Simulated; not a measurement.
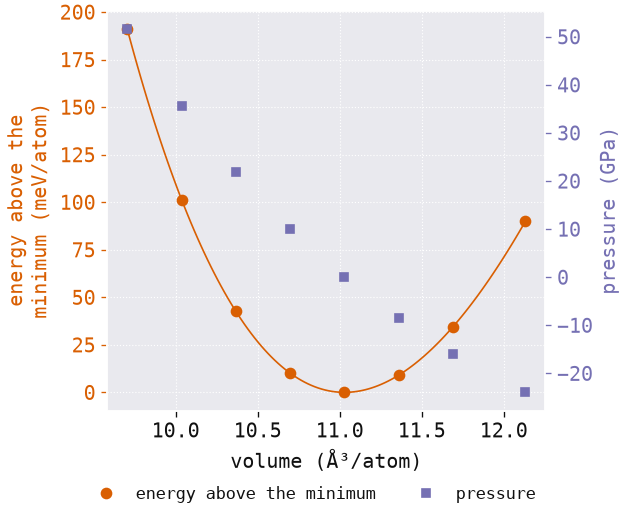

The figure shows the energy above the minimum and pressure against volume for Ta₅N₆, space group P6_3/mcm (No. 193).

The given structure:
```
Ta N
1.0
     5.18517    0.00000    0.00000
    -2.59258    4.49049    0.00000
     0.00000    0.00000   10.42053
Ta N
10 12
Direct
  0.33333 0.66667 0.00000
  0.66667 0.33333 0.50000
  0.66667 0.33333 0.00000
  0.33333 0.66667 0.50000
  0.32396 0.00000 0.25000
  0.32396 0.32396 0.75000
  0.00000 0.32396 0.25000
  0.67604 0.00000 0.75000
  0.67604 0.67604 0.25000
  0.00000 0.67604 0.75000
  0.34138 0.00000 0.62151
  0.34138 0.34138 0.12151
  0.00000 0.34138 0.62151
  0.65862 0.00000 0.12151
  0.65862 0.65862 0.62151
  0.00000 0.65862 0.12151
  0.00000 0.65862 0.37849
  0.65862 0.65862 0.87849
  0.65862 0.00000 0.37849
  0.00000 0.34138 0.87849
  0.34138 0.34138 0.37849
  0.34138 0.00000 0.87849
```

Calculation: third-order Birch-Murnaghan fit to density functional energies at scaled volumes of the given relaxed cell, shape and atoms relaxed at each volume (as far as symmetry leaves them free); energies count from the fitted minimum; plane waves with PAW datasets, Γ-centred k mesh. Level: r2SCAN, no spin polarisation.

wave cutoff 500 eV; k mesh 12×12×4; occupations Gaussian; smearing width 0.1 eV.

Question: How stiff is the solid, and where is its volume at rest?

Answer: A third-order Birch–Murnaghan fit gives V0 = 11.03 Å³/atom, B0 = 309 GPa and B′ = 4.2.

Question: How does the pressure vary with volume?

Answer: It falls from 51.59 GPa at volume 9.705 Å³/atom to −23.97 GPa at 12.132 Å³/atom, and changes sign near 11.03 Å³/atom.

Question: Is there a gap?

Answer: No, the levels on the k mesh show a metal at every point.

Wall time of the runs with 22 atoms in the input, where recorded: r2SCAN cell relaxation, 1.9 min; r2SCAN fixed-volume relaxation (7 runs), 1.8 to 3.8 min each. They ran on 4 threads of Intel Xeon 6975P-C (Granite Rapids). Launch command: `dft run input.yaml --threads 4 --pin off --max-ram 10240MiB --backend cpu --events-out ev --progress --plain --runs-dir out`. This isn't a like-for-like benchmark. The hosts were shared, so the times are rough. The program was a development build.
